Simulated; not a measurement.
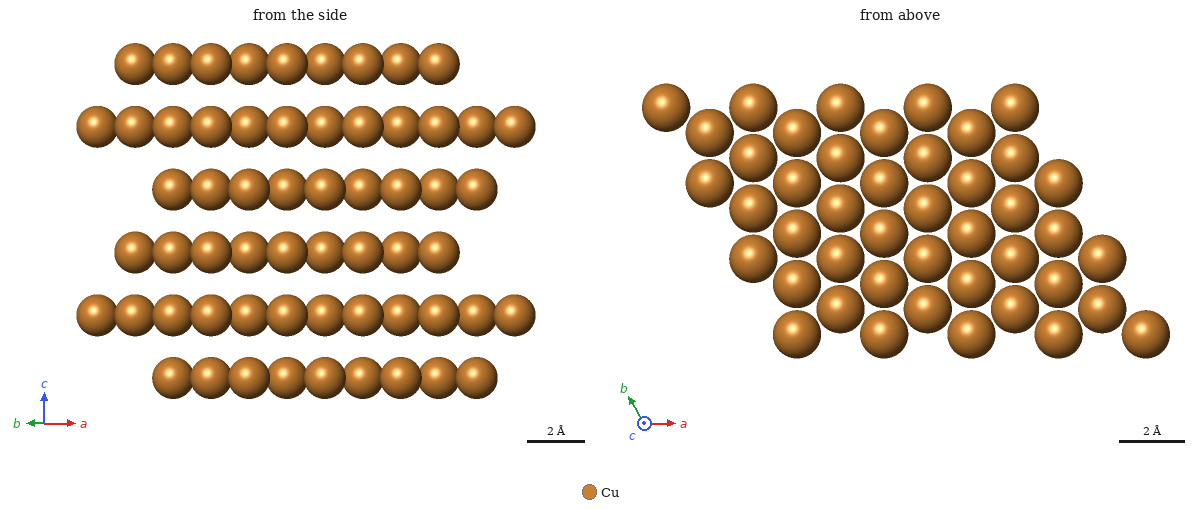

A spheres-only picture of a periodic slab, seen from the side and from above. The surface normal points up in side views; the vacuum is left out. 4×3 cells are drawn in the plane, with atoms at the edges repeated.

The cell holds 6 Cu.

What is its extent along the surface normal?

Answer. About 11 Å from the lowest to the highest atom.

Name the atomic layers in order from the top face down.

Answer. Six planes: Cu / Cu / Cu / Cu / Cu / Cu.

Origin of the cell: a structure listed in the Materials Project. The cell was then strained or its atoms displaced on purpose. An electronic-structure calculation with the program was run on it.

At this level of theory the run's own cell isn't at rest (stretched, at -10 GPa and force components up to 0.9 eV/Å), so its distances can differ from those at equilibrium, the more so the softer the solid.

The PBEsol single point behind this (6 atoms in its input) took 37 s (wall time) on 2 threads of Intel Xeon at 2.7 GHz, with a peak memory of 1.1 GiB. The host was shared, and the program was a development build.
